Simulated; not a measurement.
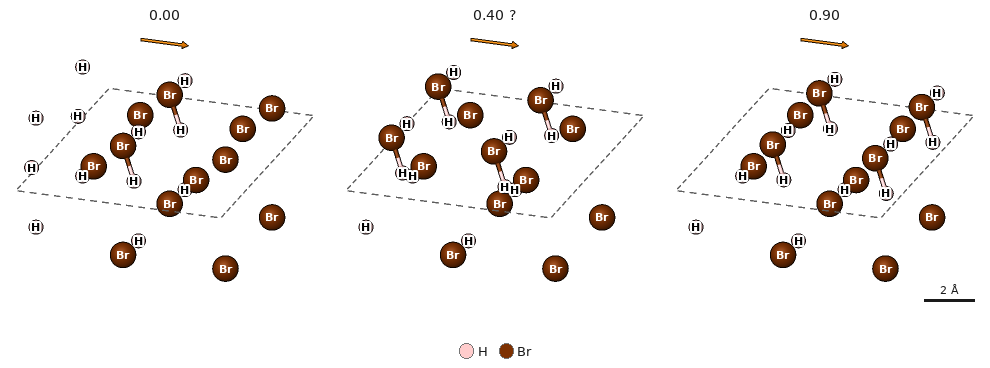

Energy scan for crystalline HBr (Cmc2_1), in which the crystal above a cut along the (0 0 −1) plane of the conventional cell (between a plane of Br below and one of H above, 1.53 Å apart) is slid rigidly by fractions of an in-plane lattice vector 4.23 Å long (a generalised stacking fault). One cut stands in each cell, which starts 10.4 Å high; nothing is relaxed, and the dashed outline marks the cut, the arrow on top the direction of slip. The picture is a ball-and-stick view of the layers on both sides of the cut, seen obliquely from above.

These are results of an electronic-structure code, DFT PBEsol, scalar-relativistic, plane waves, PAW, not measurements. (plane-wave cutoff 420 eV; k-point mesh 6 × 6 × 3; occupations gaussian; smearing width 0.05 eV; no spin polarisation). Energies (free energies at the smearing named) are counted from the relaxed crystal.

| slip (fraction of the lattice vector) | γ (mJ/m²) |
| --- | --- |
| 0.00 | 0 |
| 0.10 | 43 |
| 0.20 | 151 |
| 0.30 | 259 |
| 0.40 | ? |
| 0.50 | 332 |
| 0.60 | 294 |
| 0.70 | 219 |
| 0.80 | 125 |
| 0.90 | 38 |

Question: One row is withheld. What is its energy?

Answer: A straight line between the two neighbours gives 296 mJ/m². A cubic through the four nearest rows (0.20, 0.30, 0.50, 0.60) gives, with Lagrange weights, (−0.1667)(151) + (0.6667)(259) + (0.6667)(332) + (−0.1667)(294) = 320 mJ/m². The calculation gives 322 mJ/m², so the cubic is 2 mJ/m² too low and the straight line 26 mJ/m² too low, as the curve bends downwards here.

The whole profile:

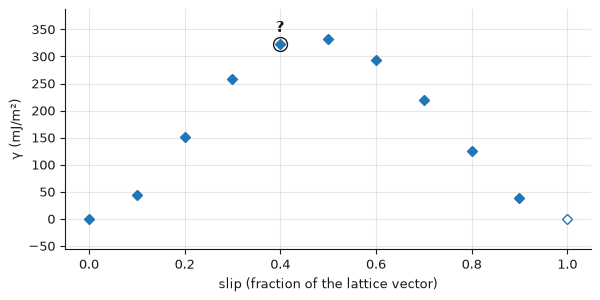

Timing: 10 of the runs behind this (PBEsol single point; inputs of 8 atoms) took 1.9 to 3.9 s of wall time each (median 2.7 s), on 2 threads of AMD EPYC 9R45 (Zen 5). Launch command: `dft run input.yaml --threads 2 --pin off --max-ram 5120MiB --backend cpu --events-out ev --progress --plain --runs-dir out`. The hosts were shared with other jobs. The program was a development build.
